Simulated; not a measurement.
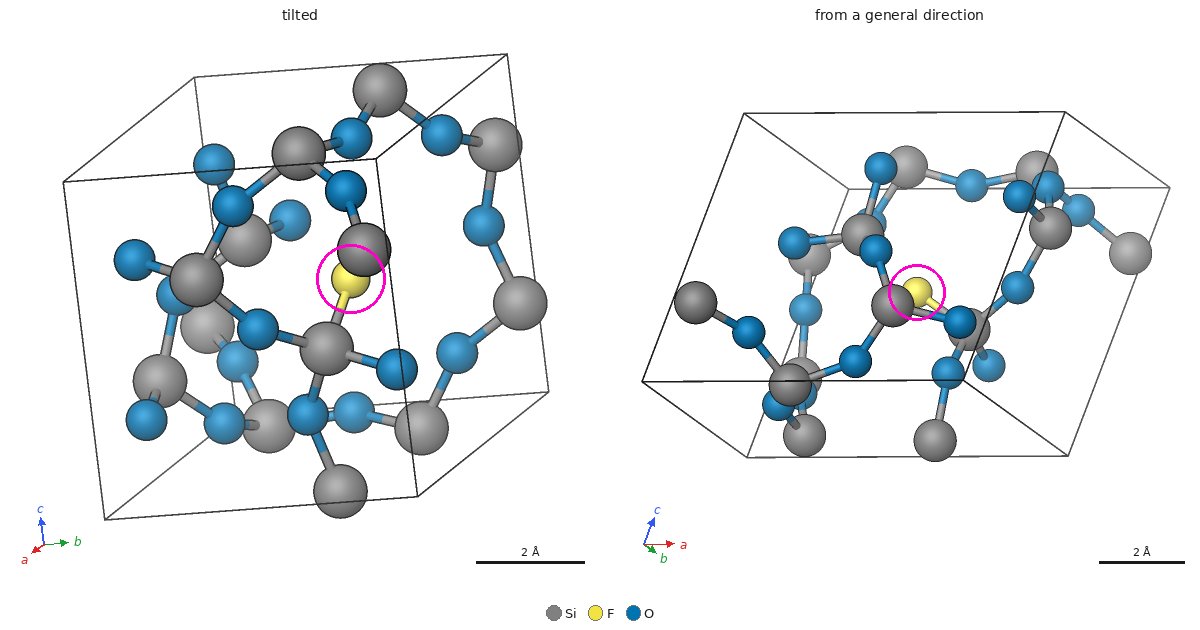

Structure drawing (ball-and-stick), viewed slightly off an axis and from a general direction. The parallelepiped is the supercell. The host is SiO₂, in a cell of 27 sites, and the cell is neutral. A ring marks the defect's site.

What kind of defect was put in?

Answer. Fluorine on an oxygen site (a substitutional impurity). It is bonded to one Si at about 1.6 Å.

Theory: DFT PBE, scalar-relativistic, plane waves, PAW. Numerical settings: E_cut = 420 eV, a 2×2×2 grid in reciprocal space, Gaussian smearing of 0.01 eV, collinear spins.

Does the defect leave unpaired spin?

Answer. Yes, a net moment of 1.0 μB per cell in this solution.

The atoms were relaxed in the host's cell with the program, DFT PBE, scalar-relativistic, plane waves, PAW.

The PBE relaxation behind this (27 atoms in its input) needed 4.8 min of wall time on 4 threads of Arm Neoverse V1, with a peak memory of 1.1 GiB. The machine was shared, and the program was a development build.
